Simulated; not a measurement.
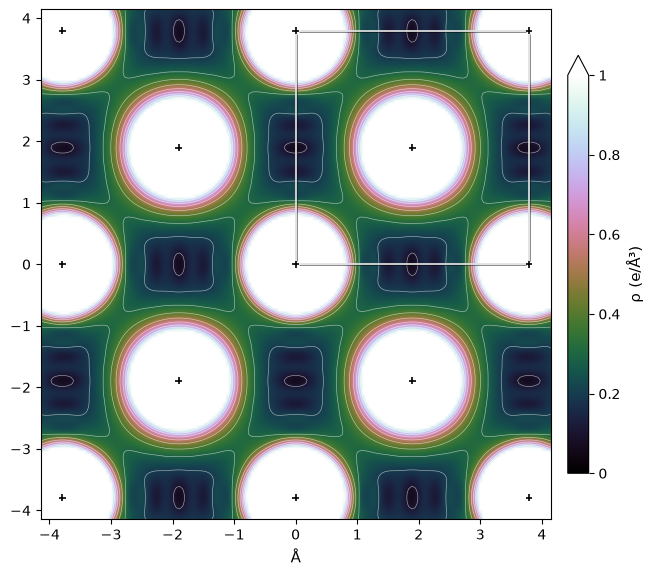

The valence electron density on a plane through atoms (crosses mark nuclei in the plane).

These are results of an electronic-structure code, DFT r2SCAN, scalar-relativistic, plane waves, PAW, not measurements.

Candidates:
A. HgF₂, a = 5.53 Å, b = 5.53 Å, c = 5.53 Å, α = 90.00°, β = 90.00°, γ = 90.00°. Space group Fm-3m; changed on purpose from its base cell (functional r2SCAN, strained and moved within the space group).
B. Cu₃Sb, a = 3.79 Å, b = 3.79 Å, c = 3.79 Å, α = 90.00°, β = 90.00°, γ = 90.00°. Space group Pm-3m; a structure from a database of computed crystals, not necessarily the ambient phase; changed on purpose from its base cell (functional r2SCAN, strained and moved within the space group); computed pressure about 8 GPa in this cell; computed without spin polarisation.

Which system is this?

Answer. Candidate B: Cu₃Sb on the (010) plane of the conventional cell, which holds Cu and Sb. Cu–Sb (2.68 Å): the density is about 0.32 e/Å³ at the midpoint.

Timing: of two timed runs behind this (r2SCAN single point; inputs of 3 to 4 atoms), the shorter needed 7.8 s of wall time and the longer 57 s, on one thread (processor not recorded). The program was a development build.
